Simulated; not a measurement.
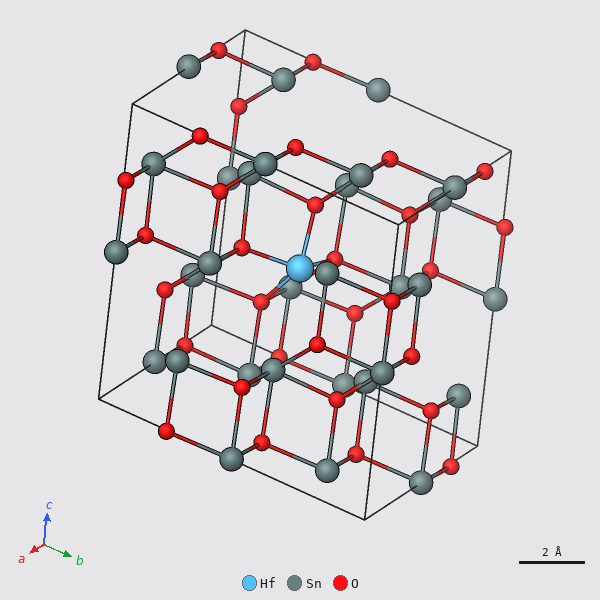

The structure above is drawn in ball-and-stick style and viewed slightly off an axis. The wireframe shows the supercell. The host is SnO, in a cell of 32 sites, and the cell carries a charge of +1.

Q: What kind of defect was put in?

A: Hafnium on a tin site (a substitutional impurity). It is bonded to four O at about 2.0 Å. Some metal-metal contacts may not be counted.

Setup: DFT PBE, scalar-relativistic, plane waves, PAW; an energy cutoff of 420 eV, a 3×3×3 k-point grid, Gaussian smearing of 0.02 eV, collinear spins.

Q: Does the cell have a net magnetic moment?

A: Yes, a net moment of 1.0 μB per cell in this solution.

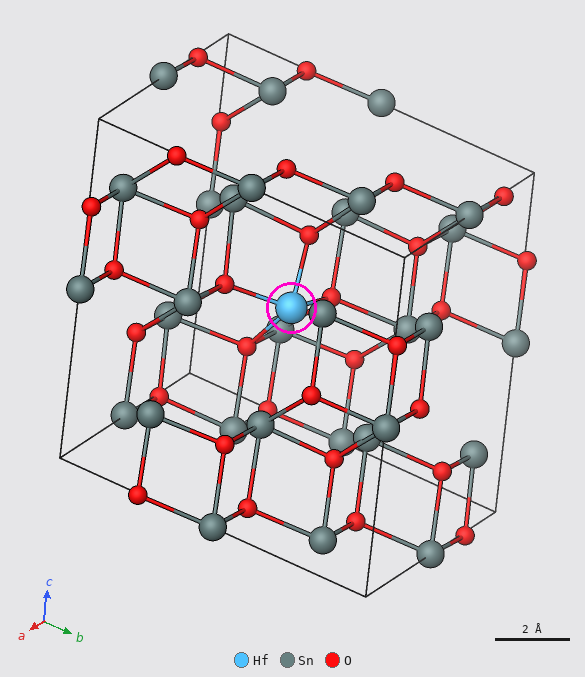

The same cell with a ring at the defect's site.

The atoms were relaxed in the host's cell with the program, DFT PBE, scalar-relativistic, plane waves, PAW.

Cost: a run of the PBE relaxation behind this (32 atoms in its input) took 9.8 min of wall time on 4 threads of Intel Xeon Platinum 8259CL (Skylake/Cascade Lake), with a peak memory of 4.1 GiB. The machine was shared with other jobs. The program was a development build.
